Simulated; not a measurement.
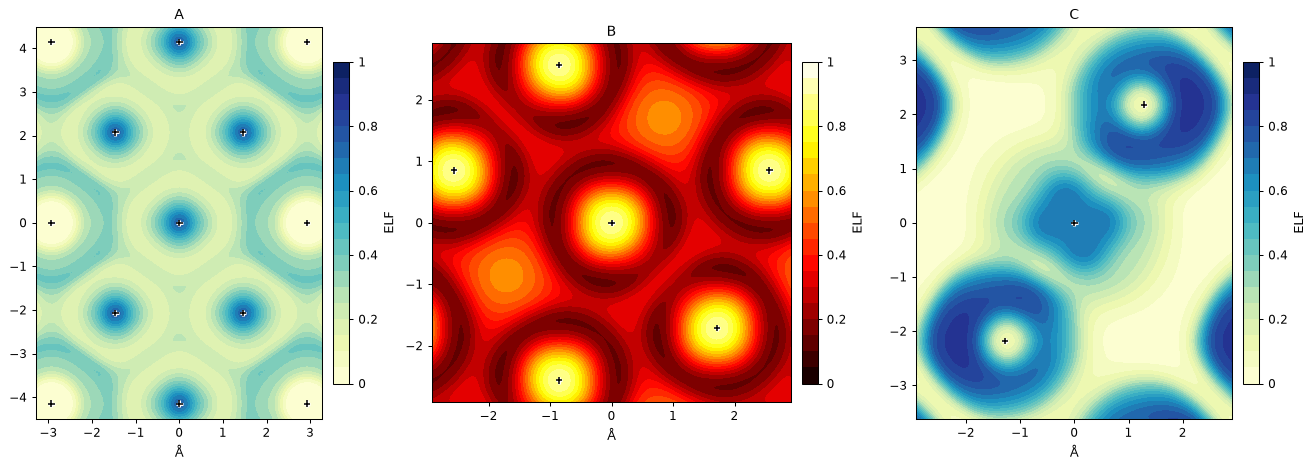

The ELF of 3 systems, each on a plane through atoms (crosses mark nuclei in the plane).

Theory: Kohn-Sham DFT of a periodic cell, PBE, built-in PAW.

System 1: Fe2B, the (001) plane of the conventional cell. Space group I4/mcm; computed pressure about −9 GPa in this cell; spin-polarised.

```
Fe B
1.0
     5.13277    0.00000    0.00000
     0.00000    5.13277    0.00000
     0.00000    0.00000    4.26808
Fe B
8 4
Direct
  0.33300 0.16700 0.50000
  0.83300 0.66700 0.00000
  0.33300 0.83300 0.00000
  0.83300 0.33300 0.50000
  0.16700 0.33300 0.00000
  0.66700 0.83300 0.50000
  0.66700 0.16700 0.00000
  0.16700 0.66700 0.50000
  0.00000 0.00000 0.25000
  0.50000 0.50000 0.75000
  0.00000 0.00000 0.75000
  0.50000 0.50000 0.25000
```

System 2: Ni3Sb, the (101) plane of the conventional cell. Space group Fm-3m; a cell that goes back to a database of computed crystals (as listed there, or changed since), not necessarily the ambient phase; computed pressure about 7 GPa in this cell; the program warned that a starting moment wasn't kept; spin-polarised, but the moments vanished.

```
CELL_PARAMETERS angstrom
5.86411 0.00000 0.00000
0.00000 5.86411 0.00000
0.00000 0.00000 5.86411
ATOMIC_POSITIONS crystal
Sb 0.00000 0.00000 0.00000
Sb 0.50000 0.50000 0.00000
Sb 0.50000 0.00000 0.50000
Sb 0.00000 0.50000 0.50000
Ni 0.75000 0.25000 0.25000
Ni 0.25000 0.75000 0.25000
Ni 0.25000 0.25000 0.75000
Ni 0.75000 0.75000 0.75000
Ni 0.25000 0.25000 0.25000
Ni 0.75000 0.75000 0.25000
Ni 0.75000 0.25000 0.75000
Ni 0.25000 0.75000 0.75000
Ni 0.50000 0.00000 0.00000
Ni 0.00000 0.50000 0.00000
Ni 0.00000 0.00000 0.50000
Ni 0.50000 0.50000 0.50000
```

System 3: PtSe2, the (110) plane of the conventional cell. Space group P-3m1; computed pressure about 2 GPa in this cell.

```cif
data_structure
_symmetry_space_group_name_H-M 'P 1'
_symmetry_Int_Tables_number 1
_cell_length_a 3.7730
_cell_length_b 3.7730
_cell_length_c 5.1286
_cell_angle_alpha 90.000
_cell_angle_beta 90.000
_cell_angle_gamma 120.000
_cell_volume 63.23
loop_
_atom_site_label
_atom_site_type_symbol
_atom_site_fract_x
_atom_site_fract_y
_atom_site_fract_z
_atom_site_occupancy
Pt1 Pt 0.00000 0.00000 0.00000 1
Se1 Se 0.66667 0.33333 0.75000 1
Se2 Se 0.33333 0.66667 0.25000 1
```

Match each panel to its system.

Panel A is system 2, Ni3Sb: the plane holds Sb and Ni. Ni–Ni (2.54 Å): the ELF is about 0.25 at the midpoint: no shared electron pair shows on this line. Panel B is system 1, Fe2B: the plane holds Fe. Fe–Fe (2.42 Å): the ELF is about 0.30 at the midpoint. Panel C is system 3, PtSe2: the plane holds Pt and Se. Pt–Se (2.53 Å): the ELF is about 0.50 at the midpoint.

Timing: 3 timed runs behind this (PBE single point; inputs of 3 to 6 atoms) took 5.3 to 15 s of wall time each, on 1 to 2 threads of various Arm Neoverse and Intel Xeon processors. Launch command of the longest: `dft run input.yaml --threads 2 --pin off --max-ram 5120MiB --backend cpu --events-out ev --progress --plain --runs-dir out`. The hosts were shared, and the program was a development build.
